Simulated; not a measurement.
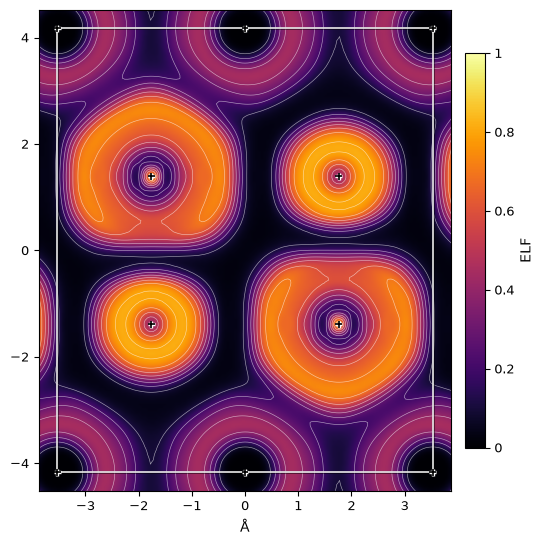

The electron localisation function on a plane through atoms (crosses mark nuclei in the plane).

Method: DFT, PBEsol, plane waves, PAW.

Candidates:
A. PbIF, a = 4.82 Å, b = 4.82 Å, c = 7.05 Å, α = 90.00°, β = 90.00°, γ = 120.00°. Space group P6₃/mmc; a structure from a database of computed crystals, not necessarily the ambient phase; started from the NaBeAs-194 prototype, which need not be the ambient phase.
B. LiH, a = 3.98 Å, b = 3.98 Å, c = 3.98 Å, α = 90.00°, β = 90.00°, γ = 90.00°. Space group Fm-3m; a structure from a database of computed crystals, not necessarily the ambient phase; started from the database structure prototype, which need not be the ambient phase.
C. MgO, a = 5.16 Å, b = 5.96 Å, c = 5.96 Å, α = 120.00°, β = 125.26°, γ = 30.00°. Space group Fm-3m; a structure from a database of computed crystals, not necessarily the ambient phase; started from the InSe-12 prototype, which need not be the ambient phase; changed on purpose from its base cell (shaken).

Which system is this?

Candidate A: PbIF on the (110) plane of the conventional cell, which holds Pb, I and F. I–F (2.78 Å): the ELF is about 0.20 at the midpoint and 0.10 at its lowest between the atoms; no localised pair shows between them. Pb–I (3.29 Å): the ELF peaks at about 0.75 in the valence shell of I, 1.2 Å from its nucleus, and drops to about 0.20 between the two atoms.

Timing: 3 timed runs behind this (PBEsol relaxation; inputs of 2 to 8 atoms) took 0.47 to 56 s of wall time each, on 2 threads of AMD EPYC 9B45 (Zen 5). Launch command: `dft run input.yaml --threads 2 --pin off --max-ram 2211MiB --backend cpu --events-out ev --progress --plain --runs-dir out`. The hosts were shared with other jobs. The program was a development build.
